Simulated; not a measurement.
# Run report: W₁₆S₃₁Cl, single-point calculation (part 2 of 2)

Continued. System: W₁₆S₃₁Cl (defect cell, 48 atoms in the cell). Method: DFT PBE, scalar-relativistic, plane waves, PAW, spin-polarised; cutoff 420 eV, 2×1×1 k-mesh, Gaussian smearing of 0.05 eV, collinear spins. The structure derives from an entry of the Crystallography Open Database.

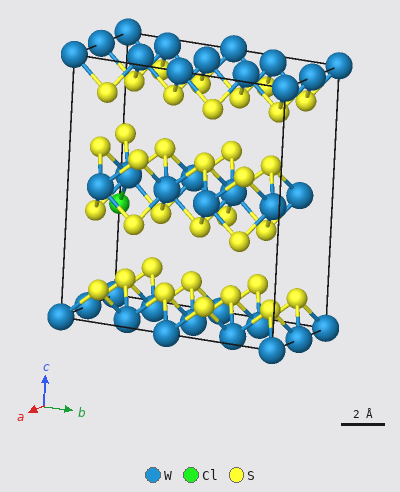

*The input geometry (ball-and-stick view of the cell of the calculation, seen slightly off an axis). An atom can appear more than once, as a periodic image.*

**Log, continued**
```
  k-point 1 ↑: bands = ["-63.0135", "-62.9258", "-62.8518", "-62.8496", "-62.8445", "-62.7881", "-62.7806", "-62.7665", "-62.7537", "-62.7490", "-62.7486", "-62.7435", "-62.7411", "-62.7344", "-62.7317", "-62.7233", "-27.4135", "-27.3179", "-27.2898", "-27.2637", "-27.2530", "-27.2254", "-27.2177", "-27.1867", "-27.1834", "-27.1765", "-27.1733", "-27.1685", "-27.1318", "-27.1313", "-27.1263", "-27.1257", "-27.1248", "-27.1233", "-27.1152", "-27.1092", "-27.1069", "-27.0941", "-27.0821", "-27.0759",
      "-27.0615", "-27.0540", "-27.0527", "-27.0420", "-27.0312", "-27.0255", "-27.0163", "-27.0105", "-27.0069", "-27.0046", "-27.0041", "-26.9968", "-26.9947", "-26.9923", "-26.9848", "-26.9816", "-26.9730", "-26.9613", "-26.9569", "-26.9542", "-26.9494", "-26.9288", "-26.9248", "-26.8872", "-5.6573", "-3.1189", "-3.0282", "-2.8952", "-2.8284", "-2.3542", "-2.3473", "-2.3212", "-2.2224", "-2.1516", "-2.1406", "-2.1260", "-2.0630", "-2.0008", "-1.8781", "-1.6937",
      "-1.6868", "-1.6671", "-1.6623", "-1.6283", "-1.5055", "-1.4379", "-1.4311", "-1.4070", "-1.3474", "-1.3450", "-1.2744", "-1.2387", "-1.2229", "-1.1636", "-1.1318", "-1.1258", "4.6289", "4.8177", "4.9625", "5.1148", "5.1878", "5.2829", "5.2952", "5.3152", "5.3214", "5.3359", "5.4066", "5.4173", "5.4295", "5.4480", "5.5299", "5.5692", "5.5969", "5.6143", "5.7043", "5.9032", "5.9859", "6.1365", "6.2663", "6.3249",
      "6.3475", "6.3669", "6.4234", "6.4641", "6.5428", "6.5723", "6.6554", "6.7003", "6.7122", "6.7343", "6.7551", "6.7814", "6.7975", "6.8213", "6.8388", "6.8724", "6.8815", "6.8871", "6.9076", "6.9221", "6.9828", "7.1383", "7.1497", "7.2649", "7.2878", "7.3800", "7.3817", "7.4363", "7.4743", "7.4909", "7.5877", "7.6534", "7.7377", "7.7640", "7.7832", "7.7988", "7.8091", "7.8229", "7.8836", "7.9494",
      "8.0583", "8.2120", "8.2824", "8.3262", "8.3948", "8.5425", "8.5658", "8.7635", "8.7735", "8.8057", "8.8181", "8.8304", "8.8412", "8.8583", "8.8668", "8.8728", "8.8784", "8.9135", "8.9261", "8.9429", "9.0928", "9.2718", "9.2891", "9.3577", "9.4688", "9.6033", "9.6157", "9.6512", "9.6743", "9.7392", "9.9179", "10.0117", "10.0618", "10.1620", "10.1684", "10.2253", "10.2319", "10.2357", "10.2419", "10.3265",
      "10.3439", "10.4267", "10.5458", "10.5638", "10.7113", "10.9714", "10.9859", "11.0093", "12.3567", "12.7665", "12.8199", "12.9245", "12.9797", "13.0369", "13.1753", "13.1931", "13.2429", "13.3404", "13.3464", "13.4351", "13.4590", "13.5156", "13.5452", "13.6414", "13.6594", "13.6944", "13.7448"]
  k-point 0 ↓: bands = ["-63.0138", "-62.9256", "-62.8557", "-62.8461", "-62.8445", "-62.7882", "-62.7812", "-62.7655", "-62.7580", "-62.7513", "-62.7472", "-62.7408", "-62.7387", "-62.7349", "-62.7322", "-62.7222", "-27.4273", "-27.4083", "-27.3278", "-27.2856", "-27.2710", "-27.2478", "-27.2305", "-27.2258", "-27.2149", "-27.1957", "-27.1723", "-27.1640", "-27.1592", "-27.1496", "-27.1471", "-27.1393", "-27.1357", "-27.1270", "-27.1145", "-27.1009", "-27.0964", "-27.0934", "-27.0732", "-27.0677",
      "-27.0547", "-27.0434", "-27.0407", "-27.0394", "-27.0386", "-27.0256", "-27.0210", "-27.0161", "-27.0138", "-26.9925", "-26.9914", "-26.9886", "-26.9834", "-26.9728", "-26.9727", "-26.9705", "-26.9656", "-26.9644", "-26.9459", "-26.9076", "-26.8980", "-26.8872", "-26.8587", "-26.8218", "-5.6893", "-3.7760", "-3.5585", "-2.9248", "-2.8016", "-2.6848", "-2.5990", "-2.2819", "-1.9429", "-1.8981", "-1.8209", "-1.6907", "-1.6465", "-1.6095", "-1.6082", "-1.5931",
      "-1.5740", "-1.5401", "-1.5290", "-1.5188", "-1.5174", "-1.4845", "-1.4350", "-1.3972", "-1.3603", "-1.3370", "-1.2959", "-1.2740", "-1.2696", "-1.2514", "-1.2284", "-1.2204", "4.0229", "4.3107", "4.3249", "4.4044", "4.5528", "4.5646", "4.5824", "4.9221", "5.0613", "5.0857", "5.1641", "5.2354", "5.3494", "5.3781", "5.4771", "5.5421", "5.5817", "5.7068", "5.7505", "5.8057", "5.8087", "5.8356", "5.8638", "5.8923",
      "5.9073", "5.9173", "6.0671", "6.3930", "6.4964", "6.5733", "6.5927", "6.6325", "6.6567", "6.6608", "6.6619", "6.7157", "6.7518", "6.7591", "6.8043", "6.8111", "6.8838", "6.9214", "7.1611", "7.3162", "7.3861", "7.4217", "7.5211", "7.5352", "7.6216", "7.6360", "7.6842", "7.7065", "7.7454", "7.7458", "7.7503", "7.7535", "7.7701", "7.8132", "7.8228", "8.1765", "8.2315", "8.2591", "8.3302", "8.3400",
      "8.3411", "8.3911", "8.4925", "8.4944", "8.6085", "8.8444", "8.9108", "8.9153", "8.9297", "8.9654", "9.0244", "9.0865", "9.0949", "9.1287", "9.1663", "9.1712", "9.1807", "9.2011", "9.2050", "9.3996", "9.4236", "9.5863", "9.5901", "9.6287", "9.7211", "9.7595", "9.7876", "9.8185", "9.9289", "9.9298", "9.9589", "9.9739", "10.0729", "10.1098", "10.1400", "10.1662", "10.1953", "10.2017", "10.2289", "10.2451",
      "10.2753", "10.2826", "10.4169", "10.4340", "10.5325", "10.5613", "10.5659", "11.7170", "12.8509", "12.9248", "13.0174", "13.2295", "13.3522", "13.5302", "13.6178", "13.7011", "13.7149", "13.7280", "13.7461", "13.8776", "13.9144", "13.9689", "13.9728", "13.9890", "14.0165", "14.0405", "14.0739"]
  k-point 1 ↓: bands = ["-63.0135", "-62.9258", "-62.8518", "-62.8496", "-62.8445", "-62.7881", "-62.7806", "-62.7665", "-62.7537", "-62.7490", "-62.7486", "-62.7435", "-62.7411", "-62.7344", "-62.7317", "-62.7233", "-27.4135", "-27.3179", "-27.2898", "-27.2637", "-27.2530", "-27.2254", "-27.2177", "-27.1867", "-27.1834", "-27.1765", "-27.1733", "-27.1685", "-27.1318", "-27.1313", "-27.1263", "-27.1257", "-27.1248", "-27.1233", "-27.1152", "-27.1092", "-27.1069", "-27.0941", "-27.0821", "-27.0759",
      "-27.0615", "-27.0540", "-27.0527", "-27.0420", "-27.0312", "-27.0255", "-27.0163", "-27.0105", "-27.0069", "-27.0046", "-27.0041", "-26.9968", "-26.9947", "-26.9923", "-26.9848", "-26.9816", "-26.9730", "-26.9613", "-26.9569", "-26.9542", "-26.9494", "-26.9288", "-26.9248", "-26.8872", "-5.6573", "-3.1189", "-3.0282", "-2.8952", "-2.8284", "-2.3542", "-2.3473", "-2.3212", "-2.2224", "-2.1516", "-2.1406", "-2.1260", "-2.0630", "-2.0008", "-1.8781", "-1.6937",
      "-1.6868", "-1.6671", "-1.6623", "-1.6283", "-1.5055", "-1.4379", "-1.4311", "-1.4070", "-1.3474", "-1.3450", "-1.2744", "-1.2387", "-1.2229", "-1.1636", "-1.1318", "-1.1258", "4.6289", "4.8177", "4.9625", "5.1148", "5.1878", "5.2829", "5.2952", "5.3152", "5.3214", "5.3359", "5.4066", "5.4173", "5.4295", "5.4480", "5.5299", "5.5692", "5.5969", "5.6143", "5.7043", "5.9032", "5.9859", "6.1365", "6.2663", "6.3249",
      "6.3475", "6.3669", "6.4234", "6.4641", "6.5428", "6.5723", "6.6554", "6.7003", "6.7122", "6.7343", "6.7551", "6.7814", "6.7975", "6.8213", "6.8388", "6.8724", "6.8815", "6.8871", "6.9076", "6.9221", "6.9828", "7.1383", "7.1497", "7.2649", "7.2878", "7.3800", "7.3817", "7.4363", "7.4743", "7.4909", "7.5877", "7.6534", "7.7377", "7.7640", "7.7832", "7.7988", "7.8091", "7.8229", "7.8836", "7.9494",
      "8.0583", "8.2120", "8.2824", "8.3262", "8.3948", "8.5425", "8.5658", "8.7635", "8.7735", "8.8057", "8.8181", "8.8304", "8.8412", "8.8583", "8.8668", "8.8728", "8.8784", "8.9135", "8.9261", "8.9429", "9.0928", "9.2718", "9.2891", "9.3577", "9.4688", "9.6033", "9.6157", "9.6512", "9.6743", "9.7392", "9.9179", "10.0117", "10.0618", "10.1620", "10.1684", "10.2253", "10.2319", "10.2357", "10.2419", "10.3265",
      "10.3439", "10.4267", "10.5458", "10.5638", "10.7113", "10.9714", "10.9859", "11.0093", "12.3567", "12.7665", "12.8199", "12.9245", "12.9797", "13.0369", "13.1753", "13.1931", "13.2429", "13.3404", "13.3464", "13.4351", "13.4590", "13.5156", "13.5452", "13.6414", "13.6594", "13.6944", "13.7448"]
--- Löwdin populations: 48 sites ---
  site symbol       q [e]    m [muB]
     0      W     13.5357     0.0000
     1      W     13.5347    -0.0000
     2      W     13.5345    -0.0000
     3      W     13.5365    -0.0000
     4      W     13.5319     0.0000
     5      W     13.5401    -0.0000
     6      W     13.5320    -0.0000
     7      W     13.5205     0.0000
     8      W     13.5341     0.0000
     9      W     13.5447     0.0000
    10      W     13.5317    -0.0000
    11      W     13.5314     0.0000
    12      W     13.5347     0.0000
    13      W     13.5311     0.0000
    14      W     13.5165    -0.0000
    15      W     13.5278     0.0000
    16     Cl      7.0499    -0.0000
    17      S      6.1571    -0.0000
    18      S      6.1321    -0.0000
    19      S      6.1144     0.0000
    20      S      6.1300    -0.0000
    21      S      6.1158     0.0000
    22      S      6.1039    -0.0000
    23      S      6.1148    -0.0000
    24      S      6.1141    -0.0000
    25      S      6.1143     0.0000
    26      S      6.1170    -0.0000
    27      S      6.1175     0.0000
    28      S      6.1173    -0.0000
    29      S      6.1160     0.0000
    30      S      6.1126     0.0000
    31      S      6.1195     0.0000
    32      S      6.1115     0.0000
    33      S      6.0919     0.0000
    34      S      6.0959    -0.0000
    35      S      6.1198    -0.0000
    36      S      6.0944    -0.0000
    37      S      6.1299    -0.0000
    38      S      6.1144    -0.0000
    39      S      6.1178    -0.0000
    40      S      6.1204    -0.0000
    41      S      6.1175    -0.0000
    42      S      6.1010    -0.0000
    43      S      6.1245    -0.0000
    44      S      6.1042    -0.0000
    45      S      6.1205    -0.0000
    46      S      6.1256    -0.0000
    47      S      6.1277    -0.0000
  spilling = 0.009158 (of n_electrons = 417.000000)
--- Band densities, each state counted as filled ---
  window                                       electrons  max residual (eV)  cut levels
  e_range: [-0.25, 0.25]             1.000000 + 1.000000             1.8e-6           0
  e_range: [-1.2, 0]                 1.000000 + 1.000000             4.7e-6           0
  e_range: [0, 1.2]                14.500000 + 14.500000             4.0e-6           0
```

The run was set up as follows.

**Input file**
```yaml
crystal:
  lattice:
    - [-3.158, -5.469816, -1.0e-06]
    - [9.474, -5.469816, 0.0]
    - [0.0, 1.823272, 12.326667]
  atoms:
    - { symbol: W, position: [-4.05206e-05, -0.0006750521, 0.000673832] }
    - { symbol: W, position: [0.4988461064, -0.0003636605, 0.0002936316] }
    - { symbol: W, position: [0.2494808533, 0.2496424838, 0.0009756745] }
    - { symbol: W, position: [0.3615208543, 0.1256065269, 0.5030855495] }
    - { symbol: W, position: [0.7493922891, 0.2494284276, 0.0010698442] }
    - { symbol: W, position: [0.887731458, 0.1262193964, 0.5034103127] }
    - { symbol: W, position: [0.4994773945, 0.49960934, 0.0010453542] }
    - { symbol: W, position: [0.6246279938, 0.3741432133, 0.5022574141] }
    - { symbol: W, position: [-0.0004285787, 0.4995216281, 0.0011614424] }
    - { symbol: W, position: [0.124981155, 0.3753011033, 0.5031703509] }
    - { symbol: W, position: [0.7496021791, 0.749670813, 0.0009330918] }
    - { symbol: W, position: [0.8766069271, 0.6253058971, 0.5020846274] }
    - { symbol: W, position: [0.2495987342, 0.74986513, 0.0009221971] }
    - { symbol: W, position: [0.3727794183, 0.6253044305, 0.502086112] }
    - { symbol: W, position: [0.1239098209, 0.8762667421, 0.5006619308] }
    - { symbol: W, position: [0.6247968421, 0.8773667753, 0.501680406] }
    - { symbol: Cl, position: [0.0889844981, 0.0221310276, 0.356948976] }
    - { symbol: S, position: [0.5932796862, 0.0358020528, 0.376597262] }
    - { symbol: S, position: [0.3405475397, 0.2815475501, 0.3742115987] }
    - { symbol: S, position: [0.4671176057, 0.1559366229, 0.8729538453] }
    - { symbol: S, position: [0.8445897805, 0.2817871009, 0.3743883007] }
    - { symbol: S, position: [0.9675861418, 0.1556195829, 0.8731054717] }
    - { symbol: S, position: [0.5927321465, 0.530808033, 0.3753999934] }
    - { symbol: S, position: [0.7177455845, 0.4055888426, 0.8734325487] }
    - { symbol: S, position: [0.0926838977, 0.5302023774, 0.3737986344] }
    - { symbol: S, position: [0.2172948798, 0.4058090942, 0.8733747883] }
    - { symbol: S, position: [0.840609129, 0.7810692643, 0.3741241527] }
    - { symbol: S, position: [0.9674843539, 0.6556330355, 0.8732705673] }
    - { symbol: S, position: [0.3444319707, 0.781309509, 0.3742557778] }
    - { symbol: S, position: [0.4675083549, 0.6556671227, 0.873278991] }
    - { symbol: S, position: [0.2171995507, 0.9057162275, 0.8726896107] }
    - { symbol: S, position: [0.7176034844, 0.9055724052, 0.8727273069] }
    - { symbol: S, position: [0.1572865827, 0.0503563769, 0.6334692897] }
    - { symbol: S, position: [0.6555449704, 0.0584541775, 0.6270030795] }
    - { symbol: S, position: [0.4076012119, 0.3015530061, 0.6304245851] }
    - { symbol: S, position: [0.5314628789, 0.1767986176, 0.1287143807] }
    - { symbol: S, position: [0.9065527589, 0.3021304043, 0.6306086457] }
    - { symbol: S, position: [0.0317412426, 0.1768058715, 0.1287078552] }
    - { symbol: S, position: [0.6566271381, 0.5525510981, 0.6293346472] }
    - { symbol: S, position: [0.781739537, 0.4269023765, 0.1289156021] }
    - { symbol: S, position: [0.157301896, 0.5532936596, 0.6311286729] }
    - { symbol: S, position: [0.281704364, 0.4270237945, 0.128939979] }
    - { symbol: S, position: [0.9080077324, 0.8040248668, 0.6290386433] }
    - { symbol: S, position: [0.031878566, 0.6772318766, 0.1290338557] }
    - { symbol: S, position: [0.4053728873, 0.8040560219, 0.629080032] }
    - { symbol: S, position: [0.5317005514, 0.6770961065, 0.1288006772] }
    - { symbol: S, position: [0.2820806974, 0.9270945376, 0.1285436094] }
    - { symbol: S, position: [0.7809978579, 0.9270576507, 0.1282557713] }
magnetization:
  spin_polarized: true
basis:
  ecutwfc: 420
  fft_grid_basis: typed
kpoints:
  mp_grid: { grid: [2, 1, 1] }
hamiltonian:
  xc: pbe
  pseudopotentials: { kind: paw }
scf:
  occupations: { method: gaussian, width: 0.05 }
  n_extra_bands: 18
output:
  forces: true
  stress: false
  eigenvalues: true
  bader: false
  write_density: false
  volumetric_format: npy
  populations: true
  band_densities:
    - { e_range: [-0.25, 0.25] }
    - { e_range: [-1.2, 0.0] }
    - { e_range: [0.0, 1.2] }
  dos:
    e_range: [-30, 8]
    de: 0.02
    method: { smearing: { sigma: 0.03, scheme: gaussian } }
    projected: { site_lists: { Cl: [Cl], S: [S], W: [W] } }
checkpoint:
  read: start.run
  write: ck
  compress: false
  write_wavefunctions: false
  write_every: 100000
```

Launch command:
```bash
dft run input.yaml --threads 4 --pin off --max-ram 10240MiB --backend cpu --events-out ev --progress --plain --runs-dir out
```

**Key numbers**

```csv
quantity,value
outcome,converged
electrons treated,417
free energy,−195237.0931 eV
Fermi energy,12.562 eV
gap on the k-point mesh,none (metallic)
net moment of the cell,0.00 μB
integrated absolute moment,0.00 μB
largest force (length of the vector),0.044 eV/Å
hardware,"4 threads of Intel Xeon (Sapphire Rapids), 32 GiB of memory available, shared host"
wall time,2 min (CPU time 7.7 min)
peak memory,5.2 GiB
```

Spin–orbit coupling is left out, which matters for W. The k-point mesh may be coarse for a cell of this size, so the results may not be converged.
